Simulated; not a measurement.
**Geometry relaxation of AlSi31 (charge −1) (part 1 of 2)**

- system: AlSi31 (defect cell, 32 atoms in the cell, total charge −1)
- method: DFT PBE, scalar-relativistic, plane waves, PAW, no spin polarisation

The structure derives from a Materials Project entry. It belongs to a series of runs on one base structure; here: Al_Si, charge -1, atoms relaxed at the host's cell.

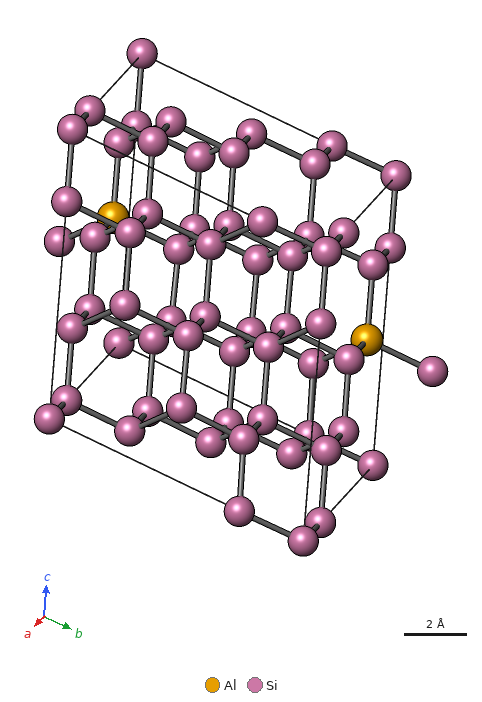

Figure 1. The starting structure (ball-and-stick view of the cell of the calculation, seen slightly off an axis; bonded neighbours outside the cell are drawn too). Near neighbours in the crystal (not all of them lie inside the picture): Al has 4 Si at 2.45 Å; Si has 4 Si at 2.36 to 2.37 Å; Si has 1 Al at 2.45 Å and 3 Si at 2.36 Å.

**Input**
```yaml
crystal:
  lattice:
    - [5.4700936576, -5.4700936576, 5.4700936576]
    - [-5.4700936576, 5.4700936576, 5.4700936576]
    - [-5.4700936576, -5.4700936576, -5.4700936576]
  atoms:
    - { symbol: Al, position: [0.25, 0.0, 0.5] }
    - { symbol: Si, position: [0.5017739591, 0.0, 0.2491187316] }
    - { symbol: Si, position: [0.75, 0.0, 0.0] }
    - { symbol: Si, position: [-0.0008812684, 0.2517739591, 0.5] }
    - { symbol: Si, position: [0.25, 0.2517739591, 0.2491187316] }
    - { symbol: Si, position: [-0.0008812684, 0.0, 0.7517739591] }
    - { symbol: Si, position: [0.75, 0.5, 0.5] }
    - { symbol: Si, position: [0.5008812684, 0.2508812684, 0.0026552274] }
    - { symbol: Si, position: [0.7526552274, 0.2508812684, 0.7508812684] }
    - { symbol: Si, position: [-0.0017739591, 0.4973447726, 0.2482260409] }
    - { symbol: Si, position: [0.5017739591, 0.7491187316, 0.5] }
    - { symbol: Si, position: [0.25, 0.5, 0.0] }
    - { symbol: Si, position: [0.7473447726, 0.7482260409, 0.2482260409] }
    - { symbol: Si, position: [0.5008812684, 0.5026552274, 0.7508812684] }
    - { symbol: Si, position: [-0.0017739591, 0.7482260409, -0.0026552274] }
    - { symbol: Si, position: [0.25, 0.7491187316, 0.7517739591] }
    - { symbol: Si, position: [0.25, 0.7492442637, 0.0012288916] }
    - { symbol: Si, position: [0.5007557363, 0.7519846279, 0.7507557363] }
    - { symbol: Si, position: [0.7512288916, 0.7492442637, 0.5] }
    - { symbol: Si, position: [-0.0007557363, 0.0, 1.0012288916] }
    - { symbol: Si, position: [0.25, 0.0, 0.7585145014] }
    - { symbol: Si, position: [-0.0085145014, 0.7414854986, 0.2414854986] }
    - { symbol: Si, position: [0.7487711084, 0.2480153721, -0.0012288916] }
    - { symbol: Si, position: [0.5085145014, 0.0, 0.5] }
    - { symbol: Si, position: [0.7512288916, 0.0, 0.2492442637] }
    - { symbol: Si, position: [0.0019846279, 0.2507557363, 0.7507557363] }
    - { symbol: Si, position: [0.4980153721, 0.4987711084, -0.0012288916] }
    - { symbol: Si, position: [0.25, 0.2585145014, 0.5] }
    - { symbol: Si, position: [0.7487711084, 0.4987711084, 0.7480153721] }
    - { symbol: Si, position: [0.5007557363, 0.2507557363, 0.2519846279] }
    - { symbol: Si, position: [-0.0007557363, 0.5012288916, 0.5] }
    - { symbol: Si, position: [0.25, 0.5012288916, 0.2492442637] }
  host:
    lattice:
      - [0.0, 2.7350468288, 2.7350468288]
      - [2.7350468288, 0.0, 2.7350468288]
      - [2.7350468288, 2.7350468288, 0.0]
    atoms:
      - { symbol: Si, position: [0.25, 0.25, 0.25] }
      - { symbol: Si, position: [0.0, 0.0, 0.0] }
total_charge: -1
basis:
  ecutwfc: 420
  xc_grid: 2
kpoints:
  mp_grid: { grid: [2, 2, 2], shift: [0.5, 0.5, 0.5] }
hamiltonian:
  xc: pbe
scf:
  occupations: { method: gaussian, width: 0.02 }
output:
  forces: true
  stress: false
  eigenvalues: true
  charged_corrections:
    defect_position: [0.25, 0.0, 0.5]
    epsilon: [[12.9837, 0.0, 0.0], [0.0, 12.9837, 0.0], [0.0, 0.0, 12.9837]]
  write_density: true
  write_potential: true
  elf: true
  volumetric_format: npy
relax:
  adjacent_minimum: "off"
  f_tol: 0.03
  max_steps: 40
```

Launch command:
```bash
dft run input.yaml --threads 8 --pin off --max-ram 16384MiB --backend cpu --events-out ev --progress --plain --runs-dir out
```

**What the program printed**
```
Engine: dft, aarch64-unknown-linux-gnu
Pseudopotentials: kind: paw
Pseudopotential: Al, paw, valence charge 3, recommended cutoff 420 eV (normal), Al.paw
Pseudopotential: Si, paw, valence charge 4, recommended cutoff 420 eV (normal), Si.paw
Functional definition: PBE
  parameter kappa = 0.804
  parameter beta = 0.06672455060314922
  exchange = pbe_x(kappa = kappa, mu = beta*pi^2/3)
  correlation = pbe_c(beta = beta)
Crystal: 32 atoms, lattice volume = 654.703 Å³
Basis set: ecut = 420 eV, 12839 PW (Γ), exchange–correlation on 128×128×128 points (8 copies of the dense FFT grid, shifted against one another)
Bands: 96, of which v1, the nominal top of the filled ones, is band 64 counted from 1 (63 counted from 0)
Symmetry: 24 space group operations
Space group: I-43m (ITA 217), of the structure as read, at distance tolerance 8.7e-5 Å
k-points: 2 of 8 (time reversal used)
Non-local potential: Al, projectors of the file, l = 0: 2, l = 1: 2, l = 2: 1
Non-local potential: Si, projectors of the file, l = 0: 2, l = 1: 2, l = 2: 2
PAW form: soft (Blöchl's): semilocal exchange-correlation on the pseudo side does not see the compensation charge
PAW one-centre angular grid: Al, 110 points (default); XC on 64 Gauss nodes
PAW one-centre angular grid: Si, 110 points (default); XC on 64 Gauss nodes
Initial density: superposition of atomic densities (neutral atoms scaled as one to the charged cell's electrons: chi_scale 0, normalization atom), corrected by the library's trained network
Initial wavefunctions: pseudopotential atomic-orbital guess
Functional: x = pbe(κ = 0.804, μ = 0.2195149727645171), c = pbe(β = 0.06672455060314922)
SCF iter   1: F=—  HF=-20240.672656 eV  |F-HF|=—  |Δ(HF+E_count)|=         —  Δρ=1.97e-3  dr2=4.85e-2  ethr=1.77e-3  ⟨swp⟩=6.5  Hψ=959  notcnv=0  defer=24
preconditioner: auto → Resta (q_TF=auto, 2.079 Å⁻¹)  ε∞=5.4  [insulator: Δε(μ)=1.006 eV  Ē_g=7.806 eV  σ=0.020 eV  W_gap=1.00  n_scr=86 (ndim 8)  ℏωp=16.4 eV  f_vac=0.000  D(μ)=0.00/eV (n_scr^D=0)  ε∞_Penn≈5.4]
SCF iter   2: F=—  HF=-20240.666842 eV  |F-HF|=—  |Δ(HF+E_count)|=   5.81e-3  Δρ=1.01e-3  dr2=1.10e-2  ethr=3.79e-5  ⟨swp⟩=3.5  Hψ=296  notcnv=0  defer=37
SCF iter   3: F=—  HF=-20240.664942 eV  |F-HF|=—  |Δ(HF+E_count)|=   1.90e-3  Δρ=2.03e-4  dr2=5.32e-4  ethr=8.58e-6  ⟨swp⟩=2.5  Hψ=246  notcnv=0  defer=37
SCF iter   4: F=—  HF=-20240.665034 eV  |F-HF|=—  |Δ(HF+E_count)|=   9.24e-5  Δρ=5.61e-5  dr2=3.64e-5  ethr=4.15e-7  ⟨swp⟩=2.0  Hψ=235  notcnv=0  defer=37
iter 5 did not close the SCF: its close was put off for the readings that it lacked (scf_convergence_deferred on its scf_iter line)
SCF iter   5: F=-20240.665065 eV  HF=-20240.665063 eV  |F-HF|=2.10e-6  |Δ(HF+E_count)|=   2.89e-5  Δρ=1.79e-5  dr2=1.86e-6  ethr=2.84e-8  ⟨swp⟩=2.0  Hψ=274  notcnv=0  defer=37
SCF iter   6: F=-20240.665066 eV  HF=-20240.665066 eV  |F-HF|=7.67e-8  |Δ(HF+E_count)|=   2.75e-6  Δρ=2.38e-6  dr2=3.28e-8  ethr=1.45e-9  ⟨swp⟩=18.0  Hψ=1737  notcnv=0
SCF 1 converged in 6 iterations: F = -20240.665066 eV  dr2 = 3.28e-8
  greatest PAW one-centre occupation: 0.638 electrons in one spin orbital (limit 2), on the Si atom at site 21 (counted from 0), in its partial waves of l = 0
relax step   1: F+E_penalty+E_count = -20240.66506592 eV  Δ(F+E_penalty+E_count) = +0.000e0 eV  max|allowed force component| = 1.582e-1 eV/Å  Δτ_max = 0.0000 Å  (6 SCF iters, dr2 threshold 2.25e-5 eV, accepted)
Initial density: handed on by an earlier stage of this run
Initial wavefunctions: those handed on with the density
iter 1 solved again at ethr=3.36e-6 eV; its pass at ethr=3.10e-3 eV (dr2=4.29e-3 eV) is discarded
SCF iter   1: F=—  HF=-20240.691596 eV  |F-HF|=—  |Δ(HF+E_count)|=         —  Δρ=9.49e-4  dr2=4.82e-3  ethr=3.36e-6  ⟨swp⟩=3.0  Hψ=600  notcnv=0  defer=41
preconditioner: auto → Resta (q_TF=auto, 2.079 Å⁻¹)  ε∞=5.4  [insulator: Δε(μ)=1.038 eV  Ē_g=7.803 eV  σ=0.020 eV  W_gap=1.00  n_scr=86 (ndim 8)  ℏωp=16.4 eV  f_vac=0.000  D(μ)=0.00/eV (n_scr^D=0)  ε∞_Penn≈5.4]
SCF iter   2: F=—  HF=-20240.691073 eV  |F-HF|=—  |Δ(HF+E_count)|=   5.24e-4  Δρ=5.21e-4  dr2=1.26e-3  ethr=3.36e-6  ⟨swp⟩=2.0  Hψ=226  notcnv=0  defer=41
SCF iter   3: F=—  HF=-20240.690794 eV  |F-HF|=—  |Δ(HF+E_count)|=   2.78e-4  Δρ=7.42e-5  dr2=3.25e-5  ethr=9.83e-7  ⟨swp⟩=2.0  Hψ=226  notcnv=0  defer=41
SCF iter   4: F=—  HF=-20240.690801 eV  |F-HF|=—  |Δ(HF+E_count)|=   7.00e-6  Δρ=1.19e-5  dr2=1.79e-6  ethr=2.54e-8  ⟨swp⟩=2.0  Hψ=249  notcnv=0  defer=41
SCF iter   5: F=-20240.690802 eV  HF=-20240.690802 eV  |F-HF|=6.11e-8  |Δ(HF+E_count)|=   8.41e-7  Δρ=3.53e-6  dr2=1.31e-7  ethr=1.22e-9  ⟨swp⟩=18.0  Hψ=1682  notcnv=0
SCF 2 converged in 5 iterations: F = -20240.690802 eV  dr2 = 1.31e-7
  greatest PAW one-centre occupation: 0.639 electrons in one spin orbital (limit 2), on the Si atom at site 23 (counted from 0), in its partial waves of l = 0
relax step   2: F+E_penalty+E_count = -20240.69080224 eV  Δ(F+E_penalty+E_count) = -2.574e-2 eV  max|allowed force component| = 2.528e-2 eV/Å  Δτ_max = 0.0266 Å  (5 SCF iters, dr2 threshold 1.56e-6 eV, accepted)
iter 1 solved again at ethr=1.02e-10 eV; its pass at ethr=3.10e-3 eV (dr2=1.30e-7 eV) is discarded
SCF iter   1: F=—  HF=-20240.691237 eV  |F-HF|=—  |Δ(HF+E_count)|=         —  Δρ=3.67e-6  dr2=1.31e-7  ethr=1.02e-10  ⟨swp⟩=1.0  Hψ=460  notcnv=0
preconditioner: auto → Resta (q_TF=auto, 2.079 Å⁻¹)  ε∞=5.4  [insulator: Δε(μ)=1.034 eV  Ē_g=7.802 eV  σ=0.020 eV  W_gap=1.00  n_scr=86 (ndim 8)  ℏωp=16.4 eV  f_vac=0.000  D(μ)=0.00/eV (n_scr^D=0)  ε∞_Penn≈5.4]
SCF iter   2: F=—  HF=-20240.690802 eV  |F-HF|=—  |Δ(HF+E_count)|=   4.35e-4  Δρ=2.29e-6  dr2=5.87e-8  ethr=7.81e-11  ⟨swp⟩=6.0  Hψ=1061  notcnv=0
SCF iter   3: F=-20240.690802 eV  HF=-20240.690802 eV  |F-HF|=1.52e-9  |Δ(HF+E_count)|=   4.47e-8  Δρ=8.22e-7  dr2=7.07e-9  ethr=4.59e-11  ⟨swp⟩=6.0  Hψ=1009  notcnv=0
SCF 3 converged in 3 iterations: F = -20240.690802 eV  dr2 = 7.07e-9
  greatest PAW one-centre occupation: 0.639 electrons in one spin orbital (limit 2), on the Si atom at site 27 (counted from 0), in its partial waves of l = 0
relax step   3: F+E_penalty+E_count = -20240.69080227 eV  Δ(F+E_penalty+E_count) = -3.214e-8 eV  max|allowed force component| = 2.528e-2 eV/Å  Δτ_max = 0.0000 Å  (3 SCF iters, accepted)
```

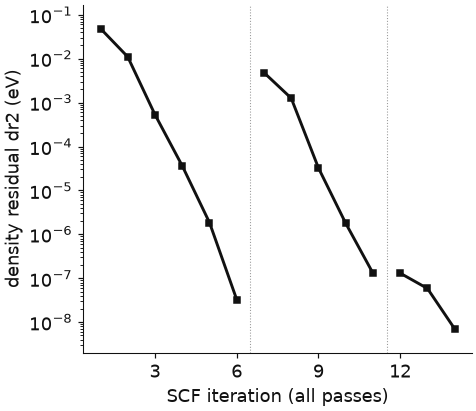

Figure 2. Convergence of the self-consistent field: density residual dr2 against the SCF iteration. The dotted lines part the SCF passes of the relaxation: geometry steps, rejected trials and re-solves on a re-selected basis. The passes take 6, 5 and 3 iterations.

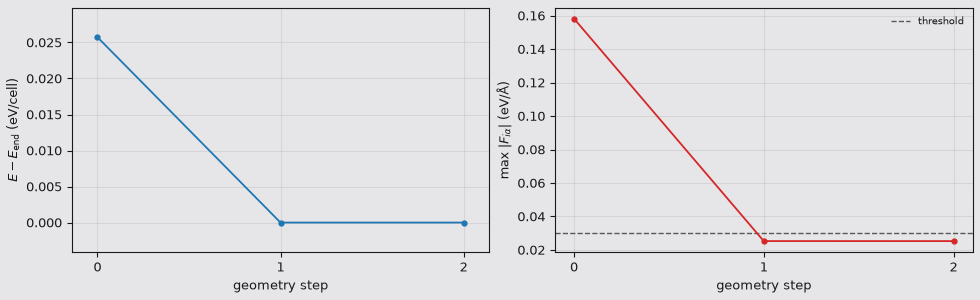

Figure 3. Progress of the relaxation, step by step (the first geometry is step 0 here and step 1 in the log).

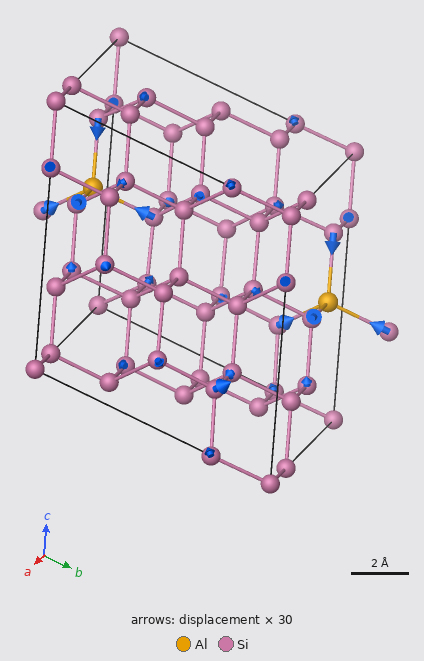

Figure 4. The starting structure with the displacements as blue arrows, magnified 30 times (ball-and-stick view of the cell of the calculation, with bonded neighbours outside it, seen slightly off an axis). Over 2 geometry steps the energy falls by 25.7 meV per cell of the calculation. The largest force component goes from 0.16 to 0.025 eV/Å. The largest moves, 0.027 Å, are those of Si21, Si22, Si24 and Si28. Al stays in place. The cell stays as it was. Among the contacts that change: Al1–Si21 2.449 → 2.423 Å, Si10–Si31 2.370 → 2.376 Å. (Atoms are counted from 1 in the order of the input.)

```
SCF converged after 3 iterations
Free energy (F): -20240.690802 eV
Harris-Foulkes:  -20240.690802 eV  (|F-HF|=1.52e-9)
Internal energy: -20240.690802 eV  (E = F + TS)
E sigma→0 (E₀):  -20240.690802 eV
Fermi energy:    6.116556 eV
--- Per-component energies (eV) ---
  E_band       = 131.989078
  E_kinetic    = 1279.863047
  E_local      = -890.427027  (includes V_loc(G=0)·N_el)
  E_nonlocal   = 818.625629
  E_hartree    = 245.563462
  E_xc         = -1756.878544
  E_vxc        = -1486.026332  (∫ρ·V_xc dr)
  E_paw        = -16364.551642  (= ΣΔE_a)
  E_vpaw       = -81.173669  (= ΣTr[D̂ρ^β])
  E_aug_tail   = 0.000194  (compensation charges beyond the density's cutoff)
  E_ewald      = -3572.885920
  E_smearing   = -0.000000  (= −TS)
  E_closure    = -0.000000  (closes the sum)
  E_deformation_potential = -12.295709  (in the stress; not in F)
  Σ components = -20240.690802   (vs F -20240.690802, Δ=0.00e0)
--- Forces (eV/Å), atoms counted from 1 ---
  atom   1  Al     0.00000000     0.00000000     0.00000000
  atom   2  Si     0.00401545    -0.02527527     0.00401545
  atom   3  Si    -0.00000000     0.00000000     0.00000000
  atom   4  Si    -0.00401545     0.00401545     0.02527527
  atom   5  Si    -0.02527527     0.00401545     0.00401545
  atom   6  Si    -0.00401545    -0.02527527    -0.00401545
  atom   7  Si    -0.00000000     0.00000000     0.00000000
  atom   8  Si    -0.00401545    -0.00401545    -0.02527527
  atom   9  Si     0.02527527    -0.00401545     0.00401545
  atom  10  Si     0.00401545     0.02527527    -0.00401545
  atom  11  Si     0.00401545    -0.00401545     0.02527527
  atom  12  Si    -0.00000000     0.00000000     0.00000000
  atom  13  Si     0.02527527     0.00401545    -0.00401545
  atom  14  Si    -0.00401545     0.02527527     0.00401545
  atom  15  Si     0.00401545     0.00401545    -0.02527527
  atom  16  Si    -0.02527527    -0.00401545    -0.00401545
  atom  17  Si     0.01089459     0.01617791     0.01617791
  atom  18  Si     0.01617791    -0.01089459    -0.01617791
  atom  19  Si    -0.01617791     0.01617791    -0.01089459
  atom  20  Si     0.01617791     0.01089459     0.01617791
  atom  21  Si    -0.00703002    -0.00703002    -0.00703002
  atom  22  Si     0.00703002     0.00703002    -0.00703002
  atom  23  Si    -0.01617791    -0.01089459     0.01617791
  atom  24  Si     0.00703002    -0.00703002     0.00703002
  atom  25  Si    -0.01617791     0.01089459    -0.01617791
  atom  26  Si    -0.01089459     0.01617791    -0.01617791
  atom  27  Si    -0.01089459    -0.01617791     0.01617791
  atom  28  Si    -0.00703002     0.00703002     0.00703002
  atom  29  Si    -0.01617791    -0.01617791     0.01089459
  atom  30  Si     0.01617791     0.01617791     0.01089459
  atom  31  Si     0.01617791    -0.01617791    -0.01089459
  atom  32  Si     0.01089459    -0.01617791    -0.01617791
  max |Σ_I F_I| component: 1.39e-17 eV/Å
--- Charged-cell corrections in eV (Makov–Payne, q = -1.000 e, ε = 12.984) ---
  F (periodic)     = -20240.690802  (uncorrected; the corrections below are reported, never added to it)
  E_corr1          = +0.184463  (monopole, q²α_M/2εL)
  F Makov-Payne    = -20240.506340  (F + E_corr1; no measured alignment; for a localised charge, not one spread in a band: unchecked)
  no potential alignment in this run, which stands beside a crystal: run the host's input off dft write-host-input, and read the two finished runs by dft place-levels (neither reads a slab, a wire or a sheet, whose cell leaves a vacuum)
--- Band table (eV) ---
```

The PBE relaxation behind this (32 atoms in its input) took 10 s (wall time) on 8 threads of Arm Neoverse V1, with a peak memory of 0.98 GiB. The machine was shared with other jobs. The program was a development build.
